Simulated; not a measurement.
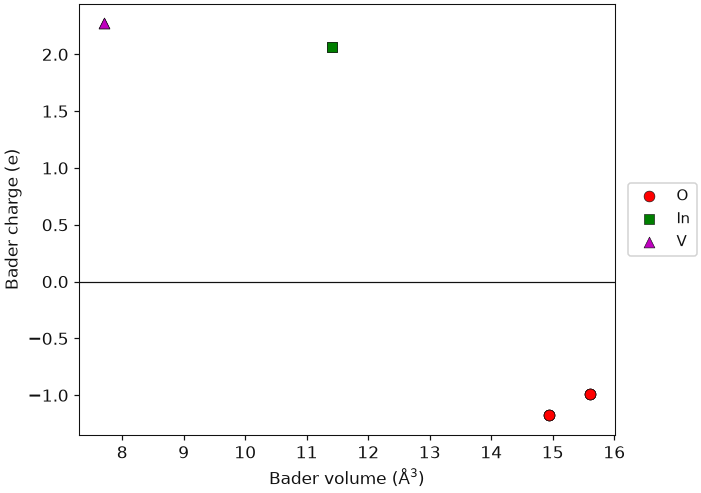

Write a caption with the findings.

Bader charges of the atoms (positive: electrons lost), against the volumes of their basins. System: VInO$_{4}$, space group Cmcm (No. 63), 12 atoms in the cell, a database entry, rescaled. DFT with r2SCAN, PAW plane waves, no spin polarisation, 6×6×4 k mesh, 500 eV cutoff, Gaussian smearing of 0.02 eV.

The Bader charges are V +2.27 e, In +2.06 e and O from −1.18 to −0.99 e. Summed over the cell, V gives up most (4.5 e) and O takes most (8.7 e). O has the largest basins, 15.3 Å³ on average, and V the smallest, 7.7 Å³.

The atoms aren't at rest in this cell (largest force 0.5 eV/Å), so the relaxed material can differ.

The run behind this (12 atoms in its input) took 2.9 min of wall time on one thread (processor not recorded). The program was a development build.
